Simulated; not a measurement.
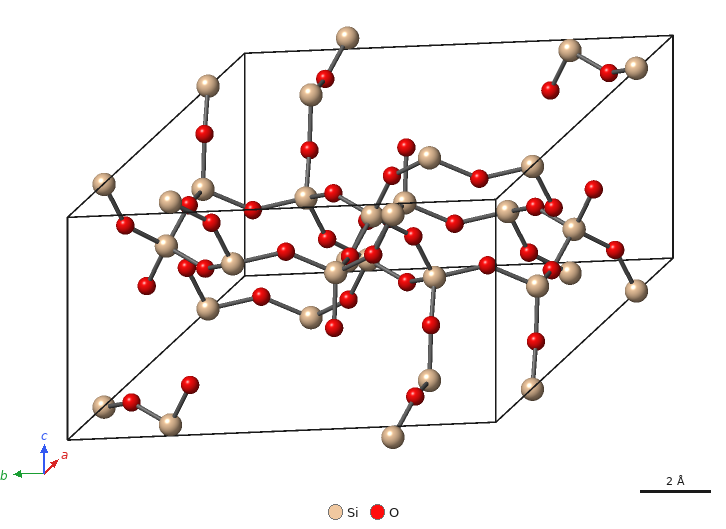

Drawn in the ball-and-stick manner and seen from a general direction. The conventional unit cell is drawn as a box.

Notes on the structure:

- The structure is one of SiO2.
- It belongs to space group R-3 (No. 148) and has a rhombohedral (trigonal R) lattice.
- In the cell are 18 Si, 36 O, which makes 18 formula units.
- Si is coordinated by four O in a tetrahedral arrangement at about 1.6 Å. O is linked to two Si in a bent arrangement at about 1.6 Å.
- The bonds build a three-dimensional framework.

The structure was taken from a structure listed in the Materials Project. Earlier steps of the study, as a rule a relaxation of our own, may have changed the cell and positions, so they can lie some per cent off the listed ones. The program was used for an electronic-structure calculation on it.

Time and hardware: the LDA single point behind this (18 atoms in its input) took 45 s of wall time on 4 threads of Intel Xeon 6975P-C (Granite Rapids), with a peak memory of 2.4 GiB. The host was shared, so the time is rough. The program was a development build.
